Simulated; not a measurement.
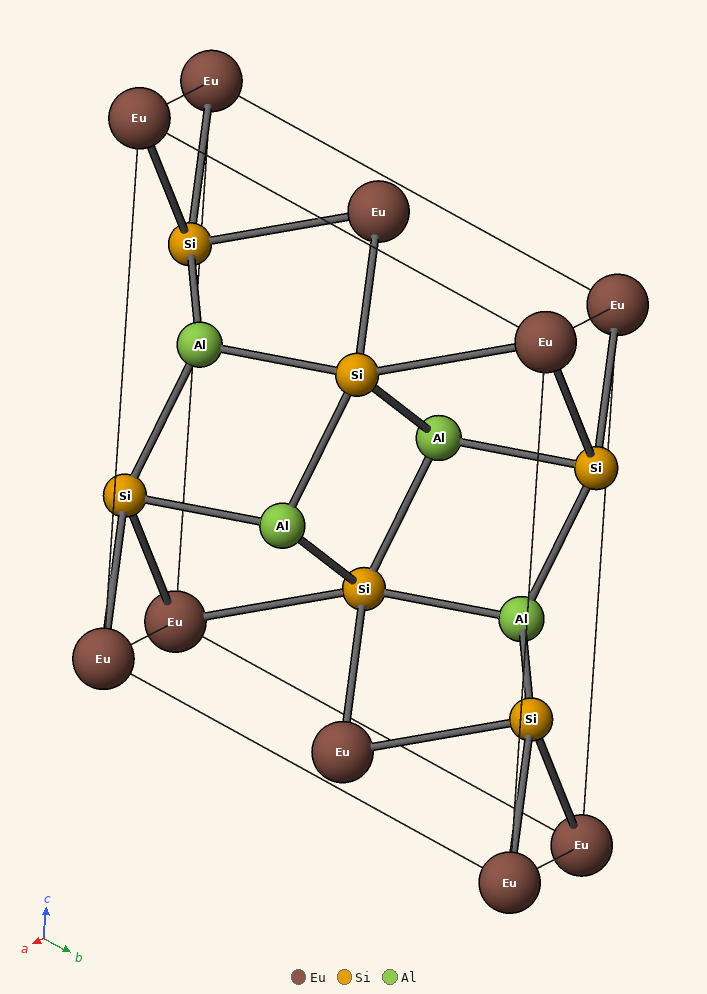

Shown here is a ball-and-stick view of the crystal, taken slightly off an axis. The outline marks the cell (the run's own, in a reduced setting).

```xyz
10
Lattice="-2.0689 3.5835 0.0000 -6.2068 -3.5835 0.0000 4.1379 0.0000 7.1841" Properties=species:S:1:pos:R:3 pbc="T T T"
Eu    0.0000    0.0000    0.0000
Eu   -4.1379    0.0000    0.0000
Si   -6.2068   -1.1945    1.8801
Si   -2.0689   -1.1945    1.8801
Si   -2.0689    1.1945    5.3040
Si    2.0689    1.1945    5.3040
Al    0.0000    2.3890    4.5245
Al   -2.0689   -1.1945    4.5245
Al   -2.0689    1.1945    2.6596
Al   -4.1379   -2.3890    2.6596
```

Calculation details: DFT, PAW plane waves, r2SCAN+U; plane waves up to 500 eV, k-points about 0.35 Å⁻¹ apart, Fermi-Dirac smearing of 0.1 eV, U_eff = 5.80 eV on Eu f, collinear spins.

> Which sites are magnetic, and in what arrangement?

In the lowest state found: ferromagnetic (within this cell). Site moments: 2 Eu +6.9 μB. The net spin moment of the whole cell is 14.1 μB, including what lies between the atoms and on sites without an arrow.

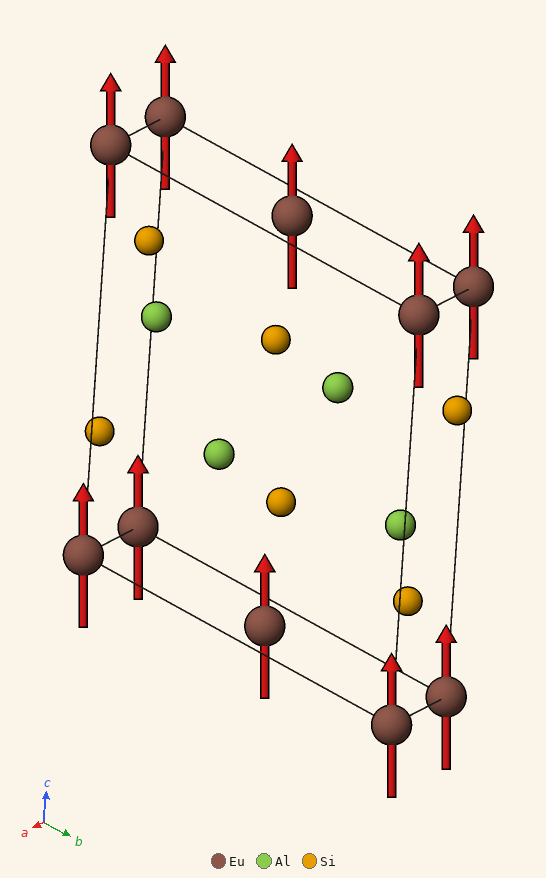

Arrows are the site magnetic moments above 0.25 μB (those induced on non-metal atoms are left out); longer means larger, and red and blue are up and down (without spin-orbit coupling the axis itself is arbitrary).

The structure is a measured structure from the Crystallography Open Database, scaled to 96.9 % of the listed volume; no relaxation was done. A calculation with the program used it as input.

At this level of theory the cell isn't at rest (force components up to 0.7 eV/Å), so its distances can differ from those at equilibrium, the more so the softer the solid, and its magnetic state may change on relaxation.

Run time: the run behind this (10 atoms in its input) needed 4.1 min of wall time on 2 threads (processor not recorded). The program was a development build.
